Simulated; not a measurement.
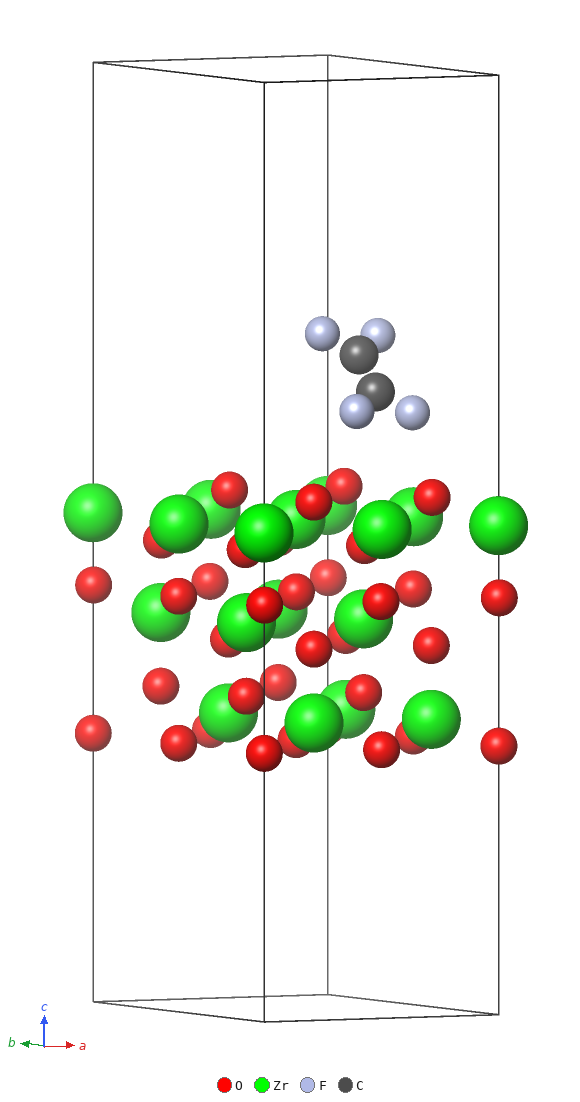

This spheres-only model is shown from the side at a slight tilt. The parallelepiped is the simulation cell. Finite groups of bonded atoms are drawn whole.

Zr6CO12F2, a = 7.19 Å, b = 7.19 Å, c = 28.05 Å, α = 90.00°, β = 90.00°, γ = 120.00°.

Method used: DFT PBE+D3(BJ), scalar-relativistic, plane waves, PAW. It ran with plane waves up to 420 eV, 3×3×1 k-mesh, Gaussian smearing of 0.05 eV, no spin polarisation.

Q: Is the electronic structure metallic or gapped?

A: An insulator at this level, with a gap of 3.17 eV on the k-mesh (the true edges may lie between mesh points, so the gap can be somewhat smaller).

Provenance: a structure based on an entry of the Crystallography Open Database, from which, or from its relaxed cell, a slab was cut and an adsorbate added. The atoms were relaxed in a fixed cell with DFT PBE+D3(BJ), scalar-relativistic, plane waves, PAW, but for 16 held in place.

Some atoms or directions were held in place while the rest relaxed, and force components of up to 0.9 eV/Å remain.

Time and hardware: the PBE+D3(BJ) relaxation behind this (42 atoms in its input) needed 12 min on 4 threads of Intel Xeon 6975P-C (Granite Rapids), with a peak memory of 4.8 GiB. The host was shared with other jobs. The program was a development build.
